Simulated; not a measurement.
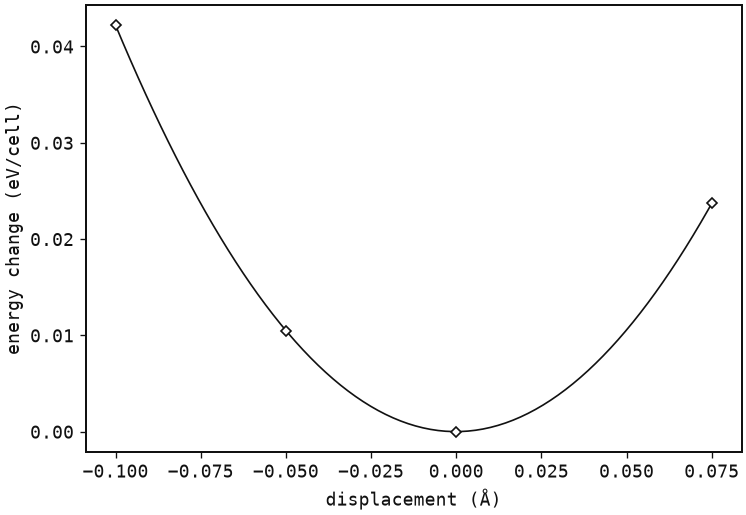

The plot gives the computed energy change against displacement for HfOs, space group Pm-3m (No. 221).

Structure:
```
CELL_PARAMETERS angstrom
3.23900 0.00000 0.00000
0.00000 3.23900 0.00000
0.00000 0.00000 3.23900
ATOMIC_POSITIONS crystal
Hf 0.00000 0.00000 0.00000
Os 0.50000 0.50000 0.50000
```

Calculation: all atoms of one element of a crystal moved along a line, all else fixed, by plane-wave density functional theory with PAW datasets, free energies less that of the undisturbed cell, pressure positive in compression; scalar-relativistic. Level: r2SCAN, no spin polarisation.

| setting | value |
| --- | --- |
| wave cutoff | 500 eV |
| k mesh | 14×14×14 |
| occupations | Gaussian |
| smearing width | 0.15 eV |
| k shift | (0, 0, 0) (mesh steps) |
| start | as given |
| moved element | Hf |
| direction | (0.7071, −0.7071, 0) (Cartesian unit vector) |

From this curve and the settings, what does the calculation give for the force along the direction (sum over moved atoms) and pressure at the same points?

The force along the direction (sum over moved atoms) falls from 0.85 eV/Å at displacement −0.100 Å to −0.63 eV/Å at 0.075 Å, and changes sign near 0.000 Å. The pressure goes from 1.924 GPa at displacement −0.100 Å to 1.587 GPa at 0.075 Å, not monotonically, with a low of 1.154 GPa at 0.000 Å.

| displacement (Å) | force along the direction (sum over moved atoms) (eV/Å) | pressure (GPa) |
| --- | --- | --- |
| −0.100 | 0.85 | 1.924 |
| −0.050 | 0.42 | 1.346 |
| 0.000 | 0.00 | 1.154 |
| 0.075 | −0.63 | 1.587 |

Note: reference crystal is not relaxed.

Timing: 4 of the runs behind this (r2SCAN single point; inputs of 2 atoms) took 15 to 98 s of wall time each, on one thread of Arm Neoverse V1 or Arm Neoverse V2. Launch command: `dft run input.yaml --threads 1 --pin off --max-ram 2560MiB --backend cpu --events-out ev --progress --plain --runs-dir out`. The hosts were shared with other jobs. The program was a development build.
